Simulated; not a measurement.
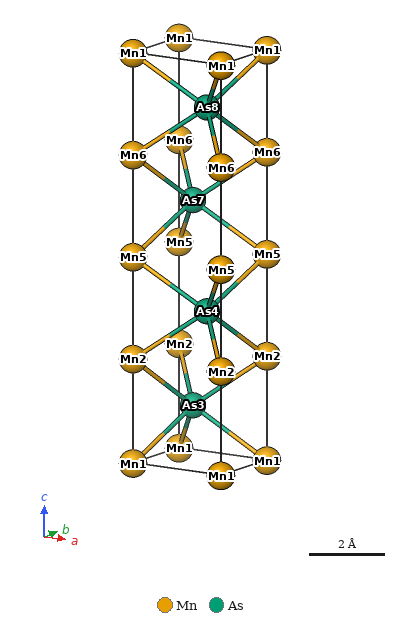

The structure as given in the input (ball-and-stick view of the cell of the calculation, seen slightly off an axis; atoms are numbered from 1 in the order of the input).

## Band-structure calculation, with input and output: MnAs

- system: MnAs (8 atoms in the cell)
- method: DFT PBE, scalar-relativistic, plane waves, PAW, spin-polarised

The structure derives from an entry of the Crystallography Open Database. Figures and captions count atoms from 1; the log counts them from 0 in places.

Output
```
Warning: checkpoint.read: spin seed differs: saved 1e0c4a285ec7…, current 6e92ef1acd08…; the loaded state replaces the seed-built initial guess (but the starting_ns of a DFT+U solve that opens without the state's occupation matrices), so the run may converge into the producing seed's basin, or, where the symmetry group that follows from this deck's starting moments and starting_ns does not hold the saved magnetisation, lose that magnetisation at its first build. Where atoms have moved since the state was saved, this difference can also decide whether moments are moved with them. A self-consistent run of this deck without the state starts from its starting moments and, under a DFT+U term, its starting_ns
scf.n_extra_bands = 39 over 60 filled bands (N_el = 120.0): the run solves 99 bands
Engine: dft, x86_64-unknown-linux-gnu
Pseudopotentials: kind: paw
Pseudopotential: Mn, paw, valence charge 15, recommended cutoff 420 eV (normal), Mn.paw
Pseudopotential: As, paw, valence charge 15, recommended cutoff 420 eV (normal), As.paw
Functional definition: PBE
  parameter kappa = 0.804
  parameter beta = 0.06672455060314922
  exchange = pbe_x(kappa = kappa, mu = beta*pi^2/3)
  correlation = pbe_c(beta = beta)
Crystal: 8 atoms, lattice volume = 126.513 Å³
Basis set: ecut = 420 eV, 2437 PW (Γ), exchange–correlation on 50×50×150 points (8 copies of the dense FFT grid, shifted against one another)
Bands: 99, of which v1, the nominal top of the filled ones, is band 60 counted from 1 (59 counted from 0)
Symmetry: 12 space group operations
Space group: P-6m2 (ITA 187), of the structure as read, at distance tolerance 5.0e-5 Å
Magnetic group: BNS 187.209 (UNI 1439), of the structure as read, at distance tolerance 5.0e-5 Å
k-points: 57 of 576 (time reversal used)
Non-local potential: Mn, projectors of the file, l = 0: 3, l = 1: 2, l = 2: 3, l = 3: 1
Non-local potential: As, projectors of the file, l = 0: 2, l = 1: 2, l = 2: 3, l = 3: 1
PAW form: soft (Blöchl's): semilocal exchange-correlation on the pseudo side does not see the compensation charge
PAW one-centre angular grid: Mn, 590 points (default); XC on 64 Gauss nodes
PAW one-centre angular grid: As, 590 points (default); XC on 64 Gauss nodes
Initial density: read from a saved state, or passed on in memory by an earlier SCF of this step, an earlier step, the calling program or the single point that the run made first
Stability of the state it starts from, as read at its close in the collinear treatment: not read negative (Ritz values of 1 − χ₀K, real part plus size of imaginary part, from 0.70 to 1.0, by its mixing steps under the symmetry group of the SCF that read it); its run was given moments
Starting moments: Σ|m| = 12.26 μB on 4 of 8 sites; this step starts from the density that it was given
Initial wavefunctions: pseudopotential atomic-orbital guess
Functional: x = pbe(κ = 0.804, μ = 0.2195149727645171), c = pbe(β = 0.06672455060314922)
iter 1 solved again at ethr=1.46e-8 eV; its pass at ethr=3.10e-3 eV (dr2=1.76e-5 eV) is discarded
SCF iter   1: F=—  HF=-35021.679441 eV  |F-HF|=—  |Δ(HF+E_count)|=         —  Δρ=6.48e-8 (↑6.34e-8 ↓6.48e-8)  dr2=4.46e-11  dr2_m=3.27e-13  M=0.273 μB ∫|m|=12.403 μB  β_m=0.30  ethr=1.46e-8  ⟨swp⟩=6.0  Hψ=78919  notcnv=0  defer=13
eigensolver tolerance schedule: the retry pair's looser diagonalisation over-reported the residual by 393807.83 of it (diagonalisation noise at an unbounded share of the residual, at the tolerance the schedule requests for it); recorded, not acted on — ethr = c·dr2/N_el stays at c = 1.0e-1
preconditioner: auto → Kerker (q_TF=auto, 2.704 Å⁻¹)  [metal: Δε(μ)=0.007 eV  Ē_g=12.856 eV  σ=0.050 eV  W_gap=0.08  n_scr=50 (ndim 8)  ℏωp=22.9 eV  f_vac=0.000  D(μ)=5.78/eV (n_scr^D=52)]
spin=Collinear: Kerker preconditioning applied to the charge; magnetization (m = ρ↑ − ρ↓) channel mixes plain (no charge-response kernel on spin).
SCF iter   2: F=-35021.679443 eV  HF=-35021.679443 eV  |F-HF|=2.18e-11  |Δ(HF+E_count)|=   1.34e-6  Δρ=7.07e-8 (↑7.07e-8 ↓6.73e-8)  dr2=2.63e-11  dr2_m=1.23e-12  M=0.273 μB ∫|m|=12.403 μB  ethr=1.00e-12  ⟨swp⟩=8.0  Hψ=39766  notcnv=0
SCF 1 converged in 2 iterations: F = -35021.679443 eV  dr2 = 2.63e-11
  greatest PAW one-centre occupation: 1.001 electrons in one spin orbital (limit 2), on the Mn atom at site 0 (counted from 0), in its partial waves of l = 1
NSCF: frozen V_eff on 129 k-points
NSCF: frozen V_eff on 148 k-points
SCF converged after 2 iterations
Magnetization: 0.2732 μB (60.1366 up, 59.8634 down)
Absolute magnetization: 12.4051 μB (∫|ρ↑−ρ↓|, with the PAW one-centre terms)
Spin contamination: 5.6459 ħ² per cell (⟨S²⟩ above its minimum at these occupations)
Per-site moments (μB) at R_I (Å): [(2.8486713592061927, 1.0350013047792983), (2.848671359206193, 1.035001304779298), (-0.09279507338973322, 1.0421929652941802), (-0.0026277810484527215, 1.0340684633624977), (-2.724510268483039, 1.0340684633624977), (-2.72451026848304, 1.0340684633624975), (0.09805765916370142, 1.0351479916374626), (-0.0026277810484523242, 1.0340684633624975)]
Free energy (F): -35021.679443 eV
Harris-Foulkes:  -35021.679443 eV  (|F-HF|=2.18e-11)
Internal energy: -35021.672216 eV  (E = F + TS)
E sigma→0 (E₀):  -35021.675829 eV
Entropy (-TS):   -0.007227 eV (-0.903 meV/atom)
Fermi energy:    14.474473 eV
--- Per-component energies (eV) ---
  E_band       = -1695.823430
  E_kinetic    = 1637.380467
  E_local      = -13743.368838  (includes V_loc(G=0)·N_el)
  E_nonlocal   = -1699.782818
  E_hartree    = 6649.458809
  E_xc         = -772.545270
  E_vxc        = -900.807598  (∫ρ·V_xc dr)
  E_paw        = -12554.453094  (= ΣΔE_a)
  E_vpaw       = -288.162434  (= ΣTr[D̂ρ^β])
  E_aug_tail   = -0.000006  (compensation charges beyond the density's cutoff)
  E_ewald      = -14538.361465
  E_smearing   = -0.007227  (= −TS)
  E_closure    = -0.000000  (closes the sum)
  Σ components = -35021.679443   (vs F -35021.679443, Δ=0.00e0)
--- Forces (eV/Å), atoms counted from 1 ---
  atom   1  Mn     0.00000000    -0.00000000     0.00764579
  atom   2  Mn     0.00000000    -0.00000000    -0.00764579
  atom   3  As     0.00000000     0.00000000    -0.00000000
  atom   4  As     0.00000000    -0.00000000     0.00342822
  atom   5  Mn    -0.00000000    -0.00000000     0.00369863
  atom   6  Mn    -0.00000000    -0.00000000    -0.00369863
  atom   7  As     0.00000000     0.00000000    -0.00000000
  atom   8  As     0.00000000    -0.00000000    -0.00342822
  max |Σ_I F_I| component: 2.08e-17 eV/Å
--- Stress (GPa, compression-positive) ---
       -0.014287       0.000000      -0.000000
       -0.000000      -0.014287       0.000000
       -0.000000       0.000000      -0.013561
  P = ⅓ Tr σ = -0.0140 GPa (-0.140 kbar)
--- Band table (eV; the first three rows and the last of 114) ---
  k-point 0 ↑: bands = ["-66.4367", "-66.4314", "-63.3446", "-63.3367", "-35.2365", "-35.2365", "-35.2309", "-35.2309", "-35.1497", "-35.0925", "-32.2150", "-32.1654", "-32.1654", "-32.1568", "-32.1568", "-32.1332", "-21.4191", "-21.4191", "-21.4163", "-21.4047", "-21.4047", "-21.3515", "-21.3515", "-21.3404", "-21.3384", "-21.3384", "-21.2683", "-21.2683", "-21.2681", "-21.2681", "-21.2680", "-21.2680", "-21.2371", "-21.2371", "-21.2371", "-21.2371", "0.8402", "1.8496", "1.8959", "3.6476", "7.8553", "10.4424", "10.4424", "10.5692", "10.8381", "11.1952", "11.1952", "11.7245", "11.7245", "11.8954", "11.8954", "11.9462", "12.2069", "12.2069", "13.5104", "13.5104", "13.6843", "14.3675", "14.3675", "14.6993", "15.1104", "15.1104", "15.1673", "15.1673", "16.1263", "16.3303", "17.0359", "17.0359", "17.4396", "17.4396", "18.4458", "18.6326", "18.6326", "20.4456", "20.5860", "20.7690", "21.5780", "21.5780", "22.3648", "22.3648", "22.4123", "22.4123", "24.5172", "24.5359", "25.4077", "25.4077", "25.5258", "25.6188", "26.2931", "26.2931", "26.5699", "26.5947", "26.5947", "27.7481", "27.9753", "28.0087", "29.3574", "29.3574", "29.4063"]
  k-point 1 ↑: bands = ["-66.4367", "-66.4314", "-63.3446", "-63.3367", "-35.2365", "-35.2365", "-35.2309", "-35.2309", "-35.1497", "-35.0925", "-32.2150", "-32.1654", "-32.1654", "-32.1568", "-32.1568", "-32.1332", "-21.4191", "-21.4191", "-21.4163", "-21.4047", "-21.4047", "-21.3515", "-21.3515", "-21.3403", "-21.3384", "-21.3384", "-21.2682", "-21.2682", "-21.2681", "-21.2681", "-21.2680", "-21.2680", "-21.2371", "-21.2371", "-21.2371", "-21.2371", "0.9072", "1.4347", "2.3976", "3.4414", "8.1498", "9.8510", "10.4601", "10.4601", "11.0906", "11.1143", "11.1143", "11.7521", "11.7521", "11.9358", "11.9358", "12.1623", "12.2870", "12.2870", "13.3318", "13.3318", "13.8973", "14.3796", "14.3796", "14.7733", "15.0622", "15.0622", "15.4494", "15.4494", "15.8016", "16.2179", "16.6694", "16.6694", "17.6626", "17.6626", "18.6231", "18.6231", "18.6360", "19.7838", "20.9711", "21.3524", "21.6154", "21.6154", "22.0010", "22.0010", "22.9573", "22.9573", "24.0400", "24.6471", "24.6471", "24.8582", "25.0069", "25.4610", "26.4458", "26.7727", "26.7727", "27.1889", "27.1909", "27.1909", "28.2467", "28.2467", "28.8758", "29.0002", "29.8870"]
  k-point 2 ↑: bands = ["-66.4367", "-66.4314", "-63.3446", "-63.3367", "-35.2365", "-35.2365", "-35.2309", "-35.2309", "-35.1497", "-35.0925", "-32.2150", "-32.1654", "-32.1654", "-32.1568", "-32.1568", "-32.1332", "-21.4191", "-21.4191", "-21.4163", "-21.4047", "-21.4047", "-21.3515", "-21.3515", "-21.3403", "-21.3384", "-21.3384", "-21.2682", "-21.2682", "-21.2682", "-21.2682", "-21.2680", "-21.2680", "-21.2371", "-21.2371", "-21.2371", "-21.2371", "1.0842", "1.1320", "2.9308", "2.9845", "8.7675", "9.0443", "10.4801", "10.4801", "11.0444", "11.0444", "11.1506", "11.7656", "11.7656", "11.9633", "11.9633", "12.3088", "12.4141", "12.4141", "13.1357", "13.1357", "14.2594", "14.3886", "14.3886", "14.8644", "15.0505", "15.0505", "15.3378", "15.8220", "15.8220", "16.1174", "16.2583", "16.2583", "17.7917", "17.7917", "18.6126", "18.6126", "19.0377", "19.2125", "21.3365", "21.6994", "21.6994", "21.7085", "21.8038", "21.8038", "23.6477", "23.6477", "23.7939", "23.7939", "23.9205", "24.1504", "25.2114", "25.3103", "26.4989", "26.8474", "27.1594", "27.1594", "27.5269", "27.5269", "28.4862", "28.4862", "28.5813", "28.5813", "29.4353"]
  k-point 56 ↓: bands = ["-66.3463", "-66.3393", "-63.2953", "-63.2894", "-35.1650", "-35.1647", "-35.1574", "-35.1571", "-35.0474", "-34.9760", "-32.1469", "-32.1302", "-32.1298", "-32.1232", "-32.1228", "-32.0826", "-21.4041", "-21.4037", "-21.3913", "-21.3811", "-21.3807", "-21.3657", "-21.3651", "-21.3577", "-21.3572", "-21.3567", "-21.2694", "-21.2694", "-21.2690", "-21.2690", "-21.2663", "-21.2662", "-21.2351", "-21.2351", "-21.2346", "-21.2346", "3.4758", "3.5081", "3.5314", "3.5333", "8.6067", "8.9084", "9.0386", "9.2434", "9.2617", "9.4606", "10.8476", "10.9120", "11.0010", "11.0145", "11.2800", "11.4519", "12.1280", "12.4459", "12.5009", "12.6633", "12.8615", "13.0522", "13.7291", "13.9286", "14.4647", "14.6868", "15.0761", "15.2698", "15.2703", "15.4875", "15.6127", "15.9757", "16.6737", "17.1297", "17.1891", "17.5215", "19.3522", "19.9504", "22.4742", "22.5302", "22.6338", "22.7019", "23.6992", "24.0533", "24.7903", "24.7995", "24.8301", "24.8715", "24.9338", "25.0490", "26.1923", "26.3017", "27.8342", "27.8405", "28.0317", "28.1089", "30.1767", "30.1880", "30.4001", "30.4232", "32.8761", "32.9839", "34.4106"]
--- Löwdin populations: 8 sites ---
  site symbol       q [e]    m [muB]
     0     Mn     14.3599     3.0414
     1     Mn     14.3599     3.0414
     2     As     15.4661    -0.1719
     3     As     15.4937    -0.0065
     4     Mn     14.3893    -2.9093
     5     Mn     14.3893    -2.9093
     6     As     15.4216     0.1909
     7     As     15.4937    -0.0065
  spilling = 0.005220 (of n_electrons = 120.000000)
--- Bader charges: 8 sites ---
  site symbol  charge [e]  shift [e]    m [muB]
     0     Mn      0.6700     0.0024     2.9873
     1     Mn      0.6700     0.0024     2.9873
     2     As     -0.6552     0.0023    -0.1142
     3     As     -0.6777     0.0025    -0.0034
     4     Mn      0.6465     0.0025    -2.8547
     5     Mn      0.6465     0.0025    -2.8547
     6     As     -0.6224     0.0024     0.1292
     7     As     -0.6777     0.0025    -0.0034
  estimated error of the sums over rays = 4.1e-4 e
```

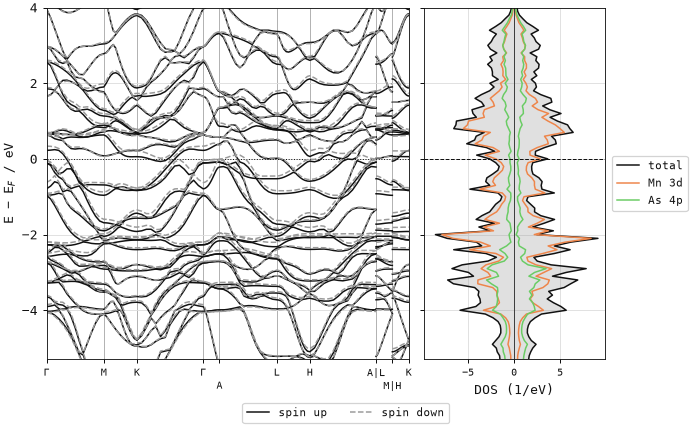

Band structure along Γ–M–K–Γ–A–L–H–A|L–M|H–K and density of states (projected on Löwdin-orthogonalised atomic shells), with energies from the Fermi level. Bands cross the Fermi level: a metal at this level of theory.

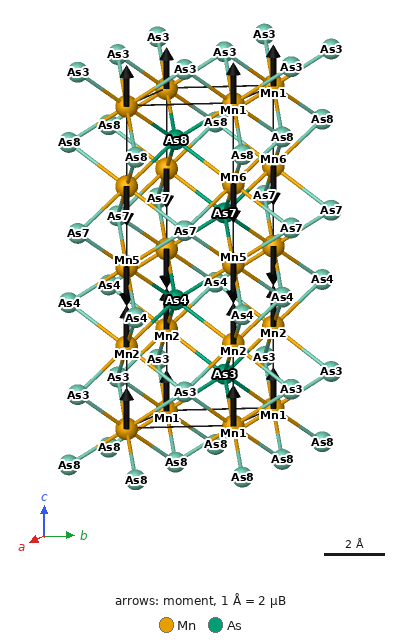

Magnetic moments of the sites as black arrows (ball-and-stick view of the cell of the calculation, seen slightly off an axis; neighbours outside the cell are drawn fainter; atoms are numbered from 1 in the order of the input); small moments hardly show. The run is collinear, so the axis drawn is arbitrary. Site moments: Mn1, Mn2 (2.85 μB); Mn5, Mn6 (−2.72 μB); As7 (0.10 μB); As3 (−0.09 μB). They are counted near the atoms and needn't add up to the moment of the cell.

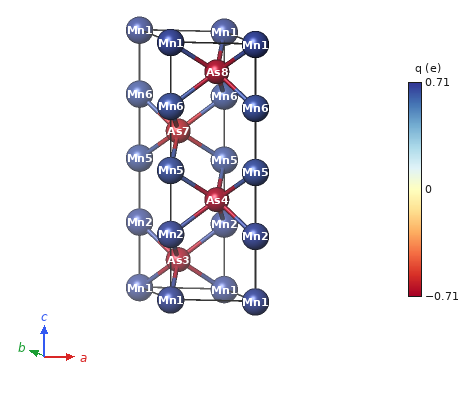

Bader charges, as the colour of each atom (ball-and-stick view of the cell of the calculation, seen slightly off an axis; atoms are numbered from 1 in the order of the input). By element: Mn +0.65 to +0.67 and As −0.68 to −0.62 e.

This output came from the following input.

The input
```yaml
crystal:
  lattice:
    - [3.636800193, 0.0, 0.0]
    - [-1.8184000965, 3.1495613556, 0.0]
    - [0.0, 0.0, 11.0450283341]
  atoms:
    - { symbol: Mn, position: [0.0, 0.0, -0.0022242383], spin: 3.13 }
    - { symbol: Mn, position: [0.0, 0.0, 0.2522242383], spin: 3.13 }
    - { symbol: As, position: [0.3333333333, 0.6666666667, 0.125] }
    - { symbol: As, position: [0.6666666667, 0.3333333333, 0.376588024] }
    - { symbol: Mn, position: [0.0, 0.0, 0.5005774133], spin: -3.0 }
    - { symbol: Mn, position: [0.0, 0.0, 0.7494225867], spin: -3.0 }
    - { symbol: As, position: [0.3333333333, 0.6666666667, 0.625] }
    - { symbol: As, position: [0.6666666667, 0.3333333333, 0.873411976] }
basis:
  ecutwfc: 420
  ecutrho_ratio: 4
kpoints:
  mp_grid: { grid: [12, 12, 4] }
  band_path:
    path:
      - [[0.0, 0.0, 0.0], [0.5, 0.0, 0.0], [0.33333333, 0.33333333, 0.0], [0.0, 0.0, 0.0], [0.0, 0.0, 0.5], [0.5, 0.0, 0.5], [0.33333333, 0.33333333, 0.5], [0.0, 0.0, 0.5]]
      - [[0.5, 0.0, 0.5], [0.5, 0.0, 0.0]]
      - [[0.33333333, 0.33333333, 0.5], [0.33333333, 0.33333333, 0.0]]
    npoints: 14
hamiltonian:
  xc: pbe
scf:
  occupations: { method: gaussian, width: 0.05 }
  lower_state_search: "off"
  n_extra_bands: 39
output:
  forces: true
  stress: true
  eigenvalues: true
  populations: true
  dos: { projected: true, de: 0.02, nscf_kmesh: { grid: [18, 18, 6] } }
  bader: true
magnetization:
  spin_polarized: true
checkpoint:
  read: start.run
  write: ck
  compress: false
  write_wavefunctions: false
  write_every: 100000
```

Launch command:
```bash
dft run input.yaml --threads 2 --pin off --max-ram 5120MiB --backend cpu --events-out ev --progress --plain --runs-dir out
```

Summary

| quantity | value |
| --- | --- |
| outcome | converged |
| space group (tolerance 0.01 Å) | P-6m2 (187) |
| electrons treated | 120 |
| free energy | −35021.6794 eV |
| Fermi energy | 14.474 eV |
| gap on the k-point mesh | none (metallic) |
| net moment of the cell | 0.27 μB |
| integrated absolute moment | 12.41 μB |
| pressure | −0.01 GPa |
| largest force (length of the vector) | 0.008 eV/Å |
| hardware | 2 threads of Intel Xeon @ 2.90GHz (Ice Lake), 192 GiB of memory available, shared host |
| wall time | 5.6 min (CPU time 11 min) |
| peak memory | 2.2 GiB |

Notes

Warnings of the run: the state was not tested for a lower one.
